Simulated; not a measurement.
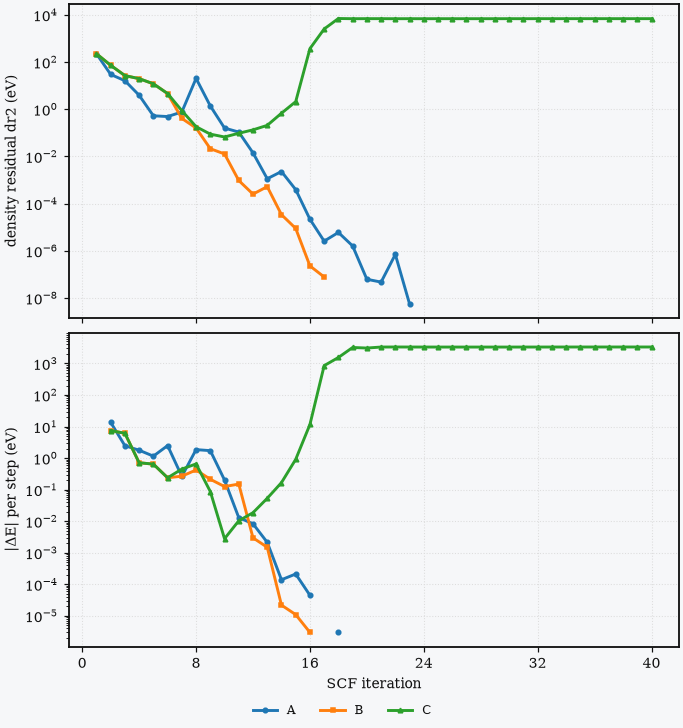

The same cell was run with different SCF settings; each curve is one run.
System: Gd2Mo2C3 (C2/m, 7 atoms in the cell).
Method: DFT, PBE, PAW, plane waves, scalar-relativistic; cutoff 420 eV, 6×6×4 k-mesh, Fermi–Dirac smearing of 0.1 eV, collinear spins.

Question: Which curve belongs to which setting?
1. linear mixing, beta 1.0, Kerker
2. default SCF settings
3. Anderson, beta 0.8, history 12, no preconditioner

Answer: A is 3 (Anderson, beta 0.8, history 12, no preconditioner): it converged in 23 iterations.
B is 2 (default SCF settings): it converged in 17 iterations.
C is 1 (linear mixing, beta 1.0, Kerker): it stopped unconverged after 40 (a two-step oscillation).

Run times: 3 timed runs behind this (inputs of 7 atoms; 1 unconverged or failed) lasted 16 s to 4.2 min of wall time each, on 2 threads (processor not recorded). The program was a development build.
